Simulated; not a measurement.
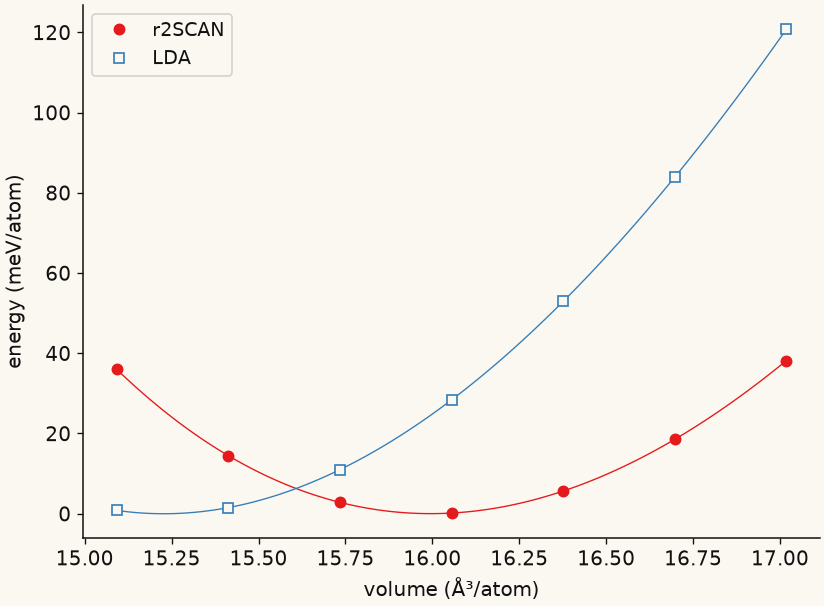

**Figure.** Energy against volume, with one curve for each functional, for TiW (space group Cmmm).

Settings that differ: r2SCAN: density cutoff 2000 eV, wave cutoff 500 eV; LDA: density cutoff 1680 eV, wave cutoff 420 eV.

The fitted equilibrium volumes, smallest first, are LDA 15.227, r2SCAN 15.995 Å³/atom. The fitted bulk moduli, smallest first, are r2SCAN 206.2, LDA 220.0 GPa.

Calculation: plane-wave DFT, no spin polarisation; energies at scaled volumes of the given cell, shape and fractions fixed, counted from the fit's minimum, third-order Birch-Murnaghan fit. All runs: no spin polarisation.

k mesh 10×10×6; occupations Fermi–Dirac; smearing width 0.05 eV; potentials built-in PAW.

Caveats: the atomic fractions, and in a volume scan the shape, are frozen while scaling, which makes layered, chain and framework solids too stiff.

Timing: 16 timed runs behind this (inputs of 2 atoms) took 2 to 41 s of wall time each (median 5.3 s), on 2 threads of Arm Neoverse V1. The hosts were shared, and the program was a development build.
